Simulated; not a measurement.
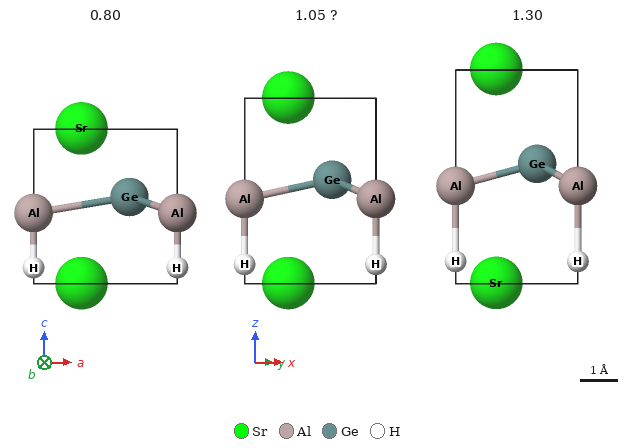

A crystal of SrAlGeH (P3m1): the ratio of the cell's length along z to its lengths across, counted as 1 for the reference, is changed at fixed volume (a c/a path), with the atoms kept at their fractional coordinates. x, y and z are the Cartesian axes of the input. Style: ball-and-stick. Shown: the cell of the calculation, along the b axis.

Method: DFT PBE, scalar-relativistic, plane waves, PAW. Settings: plane-wave cutoff 420 eV; k-point mesh 9 × 9 × 6; occupations gaussian; smearing width 0.05 eV; no spin polarisation. Energies (free energies at the smearing named) are counted from the cell as listed in its source, which wasn't relaxed.

```json
{"axial ratio over its reference value": "0.80", "E − E(ref) (meV/atom)": "175.1"}
{"axial ratio over its reference value": "0.85", "E − E(ref) (meV/atom)": "93.0"}
{"axial ratio over its reference value": "0.92", "E − E(ref) (meV/atom)": "24.4"}
{"axial ratio over its reference value": "0.96", "E − E(ref) (meV/atom)": "5.8"}
{"axial ratio over its reference value": "1.00", "E − E(ref) (meV/atom)": "0.0"}
{"axial ratio over its reference value": "1.05", "E − E(ref) (meV/atom)": "?"}
{"axial ratio over its reference value": "1.10", "E − E(ref) (meV/atom)": "32.1"}
{"axial ratio over its reference value": "1.20", "E − E(ref) (meV/atom)": "117.9"}
{"axial ratio over its reference value": "1.30", "E − E(ref) (meV/atom)": "245.2"}
```

Estimate the missing energy from the other rows, and compare with the calculation.

Answer. A straight line between the two neighbours gives 16.1 meV/atom. A cubic through the four nearest rows (0.96, 1.00, 1.10, 1.20) gives, with Lagrange weights, (−0.2790)(5.8) + (0.8437)(0.0) + (0.4821)(32.1) + (−0.0469)(117.9) = 8.3 meV/atom. The calculation gives 8.4 meV/atom, so the cubic is 0.1 meV/atom too low and the straight line 7.7 meV/atom too high, as the curve bends upwards here.

The whole profile:

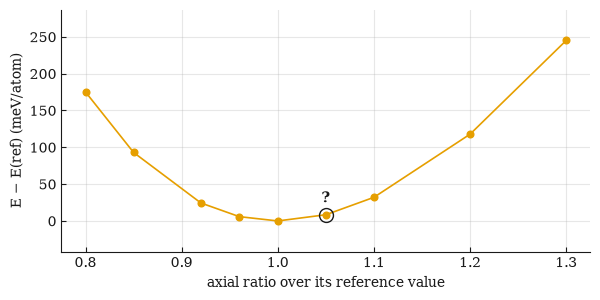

Run times: 9 of the runs behind this (PBE single point; inputs of 4 atoms) took 9.3 to 12 s of wall time each (median 10 s), on one thread (processor not recorded). The program was a development build.
